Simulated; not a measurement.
Start from this file.

```
Ti Al
1.0
     9.85155    0.00000    0.00000
     0.00000    5.68780    0.00000
    -1.64225    0.00000    9.21544
Ti Al
24 8
Direct
  0.06401 0.24547 0.37500
  0.64736 0.74547 0.87500
  0.85264 0.24547 0.12500
  0.93599 0.24547 0.62500
  0.80947 0.50000 0.37500
  0.89282 0.50000 0.87500
  0.85264 0.75453 0.12500
  0.93599 0.75453 0.62500
  0.06401 0.75453 0.37500
  0.64736 0.25453 0.87500
  0.60718 0.00000 0.12500
  0.69053 0.00000 0.62500
  0.56401 0.74547 0.37500
  0.14736 0.24547 0.87500
  0.35264 0.74547 0.12500
  0.43599 0.74547 0.62500
  0.30947 0.00000 0.37500
  0.39282 0.00000 0.87500
  0.35264 0.25453 0.12500
  0.43599 0.25453 0.62500
  0.56401 0.25453 0.37500
  0.14736 0.75453 0.87500
  0.10718 0.50000 0.12500
  0.19053 0.50000 0.62500
  0.81250 0.00000 0.37500
  0.89585 0.00000 0.87500
  0.60415 0.50000 0.12500
  0.68750 0.50000 0.62500
  0.31250 0.50000 0.37500
  0.39585 0.50000 0.87500
  0.10415 0.00000 0.12500
  0.18750 0.00000 0.62500
```

Say what kind of structure these coordinates give.

Answer. Chemical formula Ti3Al. It is base-centred monoclinic, space group C2/m (No. 12). One cell contains 24 Ti, 8 Al, 32 atoms in all. Al takes two kinds of site: 4i with twelve Ti in an anticuboctahedral arrangement at 2.81 to 2.84 Å; 4i with eleven Ti and one Al in a cuboctahedral arrangement (2.81 to 2.84 Å to Ti, 2.83 Å to Al). Numbers of contacts at bonding distance: Ti 12. The bonds build a three-dimensional framework.

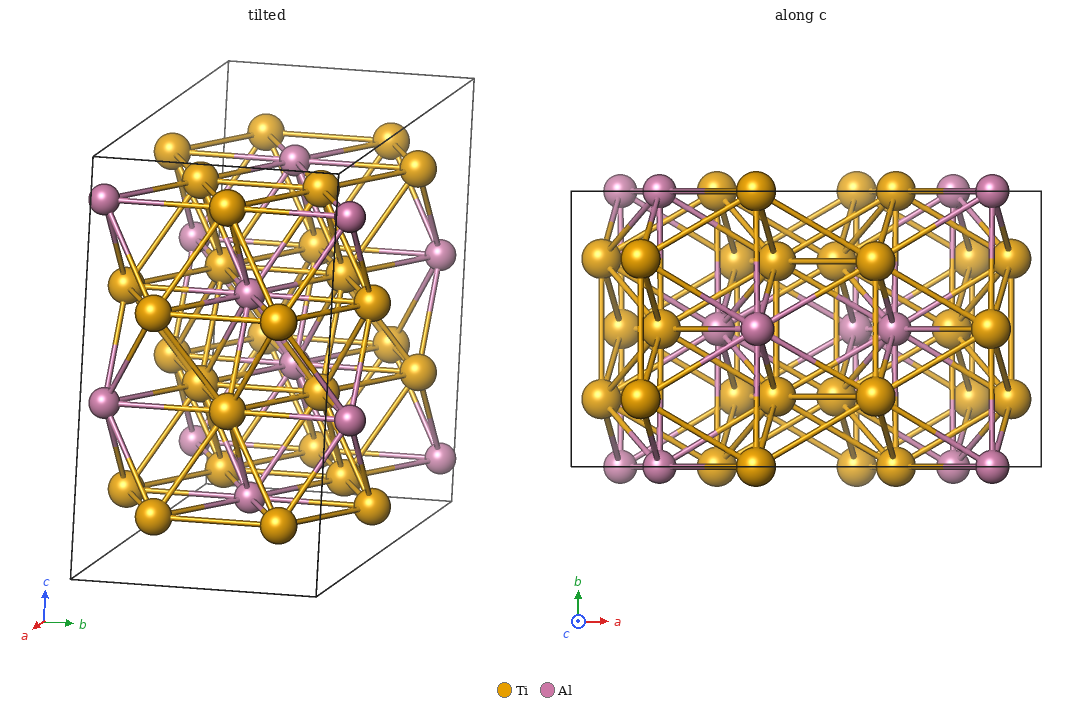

Drawn in the ball-and-stick manner and seen slightly off an axis and along the c axis. Lines trace the edges of the conventional unit cell. Colours: titanium orange, aluminium pink.

It goes back to a structure as deposited in the Crystallography Open Database. The cell was then strained or its atoms displaced on purpose. It went into a calculation with the program.

Timing: the PBEsol single point behind this (16 atoms in its input) took 22 s on 2 threads of AMD EPYC 9R45 (Zen 5), with a peak memory of 1.8 GiB. The command was `dft run input.yaml --threads 2 --pin off --max-ram 5120MiB --backend cpu --events-out ev --progress --plain --runs-dir out`. The host was shared, so the time is rough. The program was a development build.
